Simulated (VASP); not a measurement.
**A series of single points on MoS$_{2}$**

System: MoS$_{2}$ (P6₃/mmc, 6 atoms in the cell).
Method: Kohn-Sham DFT of a periodic cell, PBEsol, VASP PAW PBE potentials, recommended, no spin polarisation (VASP 6.6.1).

The 7 runs differ only in the geometry, by an even scaling of the cell at fixed fractional positions. The structure derives from an entry of the Crystallography Open Database.

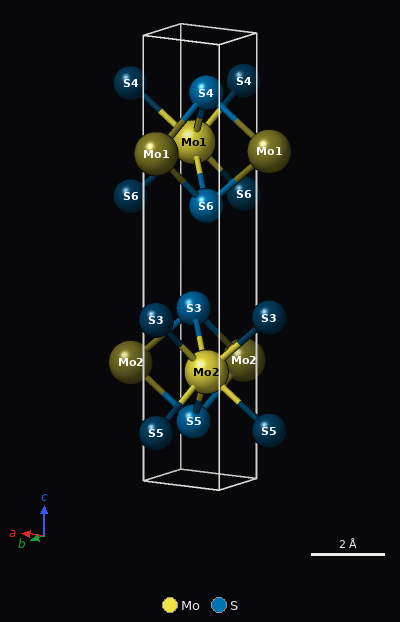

Figure 1. The structure of run 4 (ball-and-stick view of the cell of the calculation, seen at an oblique angle; neighbours outside the cell are drawn fainter; atoms are numbered from 1 in the order of the input).

### INCAR of run 4
```
SYSTEM = MoS2
ALGO = Normal
EDIFF = 1E-7
ENCUT = 520
GGA = PS
ISIF = 2
ISMEAR = -1
KPAR = 2
LASPH = .True.
LCHARG = .False.
LREAL = .False.
LWAVE = .False.
NBANDS = 35
NELM = 60
PREC = Accurate
SIGMA = 0.05
```

### KPOINTS of run 4
```
k-points
0
Gamma
  10 10 3
  0 0 0
```

### POSCAR of run 4
```
MoS2
1.0
    3.1690000000      0.0000000000      0.0000000000
   -1.5845000000      2.7444345046      0.0000000000
    0.0000000000      0.0000000000     12.3240000000
Mo S
2 4
Direct
    0.6666666667      0.3333333333      0.7500000000
    0.3333333333      0.6666666667      0.2500000000
    0.6666666667      0.3333333333      0.3770000000
    0.3333333333      0.6666666667      0.8770000000
    0.6666666667      0.3333333333      0.1230000000
    0.3333333333      0.6666666667      0.6230000000
```

Command:
```bash
cat potpaw_PBE.64/Mo_sv/POTCAR potpaw_PBE.64/S/POTCAR > POTCAR
mpirun -np 2 vasp_std > vasp.out
```

Run 2 differs from it as follows:
```diff
-    3.1690000000      0.0000000000      0.0000000000
-   -1.5845000000      2.7444345046      0.0000000000
-    0.0000000000      0.0000000000     12.3240000000
+    3.1261704254      0.0000000000      0.0000000000
+   -1.5630852127      2.7073430050      0.0000000000
+    0.0000000000      0.0000000000     12.1574390416
```

### Results, with one run withheld

| run | volume per atom (Å³) | free energy per atom, from the lowest run given (meV) | pressure (GPa) | gap on the mesh (eV) |
| --- | --- | --- | --- | --- |
| 1 | 16.792 | 16.05 | 7.25 | 0.83 |
| 2 | 17.149 | ? | ? | ? |
| 3 | 17.507 | 0.00 | 0.07 | 0.88 |
| 4 | 17.864 | 3.15 | −2.97 | 0.90 |
| 5 | 18.221 | 12.73 | −5.69 | 0.92 |
| 6 | 18.578 | 28.05 | −8.13 | 0.93 |
| 7 | 18.936 | 48.54 | −10.32 | 0.94 |

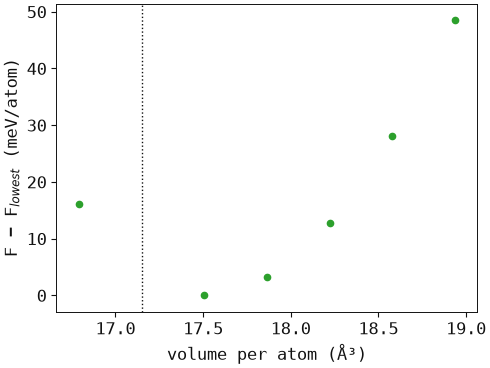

Figure 2. Free energy per atom of the runs given; the dotted line marks run 2.

Fit the runs given and predict run 2.

A cubic polynomial in V^(−2/3) (the Birch–Murnaghan form), fitted to the 6 runs given, misses them by at most 0.01 meV per atom. With x = V^(−2/3) − 0.14581 Å⁻², it reads F = 5.1447 − 4240.9 x + 8.6837e+05 x² + 1.4207e+06 x³ (meV per atom). At run 2 it gives 4.01 meV per atom, and the run itself gives 4.03. The slope of the fit gives a pressure −dF/dV of 3.54 GPa there, and the run prints 3.46 GPa. The two needn't agree exactly: the fit is approximate, and the printed stress carries an error of its own. The fit has its minimum at 17.521 Å³ per atom, where V d²F/dV² gives 157 GPa. Cell shape and fractional positions are held, so this is the stiffness under even scaling; the relaxed bulk modulus wasn't computed and can be far lower in a crystal of layers, chains or molecules like this one. The gap on the mesh goes, without turning, from 0.83 eV in run 1 to 0.94 eV in run 7; run 2 has 0.86 eV. These are gaps of this functional on this mesh, which can miss the band edges; they aren't the measured gap.

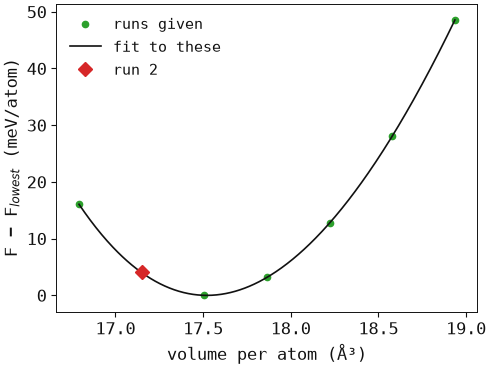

Figure 3. The fit and the withheld run.

### OSZICAR and lines of OUTCAR (run 2)
```
N       E                     dE             d eps       ncg     rms          rms(c)
DAV:   1     0.440883999030E+03    0.44088E+03   -0.29432E+04  2152   0.142E+03
DAV:   2    -0.267220476527E+02   -0.46761E+03   -0.45223E+03  2333   0.370E+02
DAV:   3    -0.492265328189E+02   -0.22504E+02   -0.22090E+02  2389   0.745E+01
DAV:   4    -0.496759186724E+02   -0.44939E+00   -0.44831E+00  2357   0.107E+01
DAV:   5    -0.496842031259E+02   -0.82845E-02   -0.82829E-02  2315   0.145E+00    0.385E+01
DAV:   6    -0.475192275104E+02    0.21650E+01   -0.10824E+01  2126   0.213E+01    0.128E+01
DAV:   7    -0.472183281719E+02    0.30090E+00   -0.47584E+00  2078   0.133E+01    0.861E+00
DAV:   8    -0.468743017733E+02    0.34403E+00   -0.81044E-01  2137   0.609E+00    0.307E+00
DAV:   9    -0.468820713224E+02   -0.77695E-02   -0.97069E-02  2294   0.153E+00    0.137E+00
DAV:  10    -0.468742924609E+02    0.77789E-02   -0.33784E-02  2188   0.123E+00    0.385E-01
DAV:  11    -0.468742521777E+02    0.40283E-04   -0.17971E-03  2185   0.248E-01    0.149E-01
DAV:  12    -0.468741406815E+02    0.11150E-03   -0.26170E-04  2186   0.856E-02    0.942E-02
DAV:  13    -0.468741368742E+02    0.38073E-05   -0.13698E-04  2263   0.556E-02    0.138E-02
DAV:  14    -0.468741370533E+02   -0.17915E-06   -0.97637E-06  2127   0.170E-02    0.227E-02
DAV:  15    -0.468741374675E+02   -0.41423E-06   -0.13419E-06  1954   0.523E-03    0.812E-03
DAV:  16    -0.468741372797E+02    0.18784E-06   -0.89083E-07  2313   0.632E-03    0.478E-03
DAV:  17    -0.468741372528E+02    0.26866E-07   -0.34579E-08  1232   0.120E-03
   1 F= -.46874137E+02 E0= -.46874135E+02  d E =-.398269E-05
[... from OUTCAR:]
  free energy    TOTEN  =       -46.87413725 eV
  energy without entropy =      -46.87413327  energy(sigma->0) =      -46.87413526
 E-fermi :   8.3683     XC(G=0): -11.1964     alpha+bet :-14.0293
  free  energy   TOTEN  =       -46.8741372528 eV
  energy  without entropy=      -46.8741332701  energy(sigma->0) =      -46.87413526
```

Wall times with 6 atoms in the input: PBEsol equation of state (5 runs), 43 to 47 s each; PBEsol single point, 44 s. They ran on 2 MPI ranks of AMD EPYC 7R13 (Zen 3). Each time covers all that its run computed. The hosts were shared with other jobs, which can slow a run.
